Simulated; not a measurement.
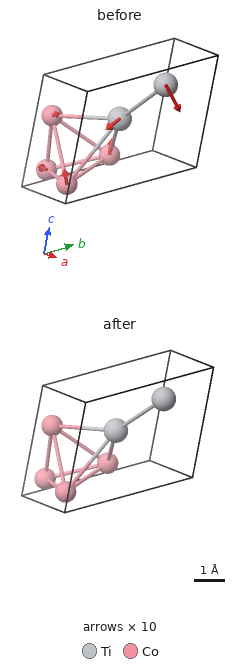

The structure of crystalline TiCo₂ (set up in P1) before (top) and after (bottom) a relaxation, at one scale. The red arrows give the displacements (the part carried along by the change of the cell is left out), 10 times their true length.

The picture is a ball-and-stick view of the cell of the calculation, reduced to other axes, seen slightly off an axis. Lengths and directions refer to the drawn axes.

Case: input fault: a relaxation cut at too few steps.

These are results of an electronic-structure code, DFT PBEsol, scalar-relativistic, plane waves, PAW, not measurements.

The input:
```yaml
crystal:
  lattice:
    - [0.0, 3.352, 3.352]
    - [3.352, 0.0, 3.352]
    - [3.352, 3.352, 0.0]
  atoms:
    - { symbol: Ti, position: [0.5045497086, 0.5105897175, 0.5133793045], spin: -0.31 }
    - { symbol: Ti, position: [0.7228691124, 0.7556146435, 0.7858671594], spin: -0.31 }
    - { symbol: Co, position: [0.1232622867, 0.1768613112, 0.0769493983], spin: 0.82 }
    - { symbol: Co, position: [0.6056704575, 0.1470664847, 0.1080112839], spin: 0.82 }
    - { symbol: Co, position: [0.0821901877, 0.154076765, 0.6281476541], spin: 0.82 }
    - { symbol: Co, position: [0.1260591698, 0.6162193798, 0.1312082959], spin: 0.82 }
basis:
  ecutwfc: 420
kpoints:
  mp_grid: { grid: [6, 6, 6] }
hamiltonian:
  xc: pbesol
scf:
  occupations: { method: gaussian, width: 0.1 }
output:
  forces: true
  stress: true
  eigenvalues: true
  populations: true
magnetization:
  spin_polarized: true
relax:
  adjacent_minimum: "off"
  f_tol: 0.005
  max_steps: 2
  cell: { stress_tol: 0.05 }
```

Run as
```bash
dft run input.yaml --threads 1 --pin off --max-ram 2560MiB --backend cpu --events-out ev --progress --plain --runs-dir out
```

Q: Describe what moved and what it gained.

A: The relaxation stopped without meeting its thresholds, so the last structure isn't shown to be converged. It used up its limit of 2 steps. Over 1 geometry step the energy falls by 0.488 eV per cell of the calculation. The largest force component goes from 1.6 to 1.1 eV/Å. The pressure goes from −7.92 to −1.53 GPa. Ti2 moves most relative to the cell: 0.11 Å roughly along [0 1 −2]. By element the largest moves are Ti 0.11 Å, Co 0.06 Å. The drawn cell changes as follows: a 4.740 → 4.657 Å (−1.8 %), b 4.740 → 4.632 Å (−2.3 %), c 4.740 → 4.653 Å (−1.8 %), α 60.0° → 60.2°, β 60.0° → 60.2°; the volume changes by −5.5 %. Among the contacts that change: Ti2–Co3 3.096 → 2.873 Å, Ti2–Co4 2.978 → 2.782 Å, Ti1–Ti2 3.026 → 2.841 Å, Ti2–Co6 2.929 → 2.756 Å. The space group stays P1 (No. 1).

Cost: the PBEsol cell relaxation behind this (6 atoms in its input) lasted 4 min of wall time on one thread of Intel Xeon 6975P-C (Granite Rapids), with a peak memory of 0.97 GiB. The host was shared with other jobs. The program was a development build.
